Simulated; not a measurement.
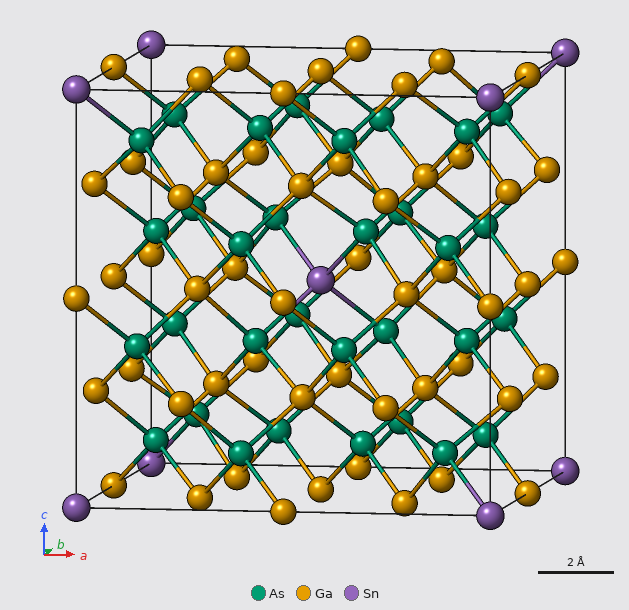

Ball-and-stick representation of a periodic structure, projected slightly off an axis. One drawn cell (a repeat of the simulation cell) is outlined, and atoms on its boundary appear in each equivalent place.

The cell is given by a = 11.32 Å, b = 11.32 Å, c = 11.32 Å, α = 90.00°, β = 90.00°, γ = 90.00°.

The composition is Ga15SnAs16.

> What are the neighbours of Ga?

Each Ga has four As in a tetrahedral arrangement at about 2.4 Å.

> How many neighbours does Sn have, and of what kind?

Four As in a tetrahedral arrangement at about 2.6 Å.

> What kind of network do the bonds form?

The bonds build a three-dimensional framework.

The initial geometry was a structure listed in the Materials Project, repeated into a supercell with a point defect put in. The atoms were relaxed in a fixed cell with DFT PBEsol, scalar-relativistic, plane waves, PAW.

Timing: the PBEsol relaxation behind this (32 atoms in its input) took 23 min of wall time on 4 threads of Intel Xeon at 2.7 GHz, with a peak memory of 6.1 GiB. The host was shared, so the time is rough. The program was a development build.
